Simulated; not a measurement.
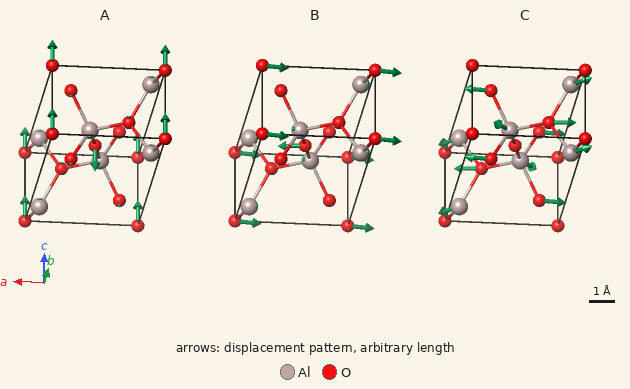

Modes of solid Al$_{2}$O$_{3}$, space group Pnnm (No. 58), at the zone centre. Displacements are drawn as green arrows; their common scale and sign are arbitrary. Style: ball-and-stick. Shown: the cell of the calculation, from a free direction.

The calculation used DFT LDA, scalar-relativistic, plane waves, PAW.

Frequencies are those without the non-analytic (LO–TO) term.

**Which are infrared-active and which Raman-active?**

A is A_u, silent by symmetry (neither infrared- nor Raman-active) (83 cm⁻¹). B is B₂u, infrared-active by symmetry (205 cm⁻¹). C is B₁g, Raman-active by symmetry (589 cm⁻¹). The crystal has a centre of inversion, so no mode is both.

Time and hardware: a run of the LDA phonon calculation behind this took 2.8 min on 2 threads of Intel Xeon Platinum 8488C (Sapphire Rapids), with a peak memory of 0.72 GiB. The host was shared, and the program was a development build.
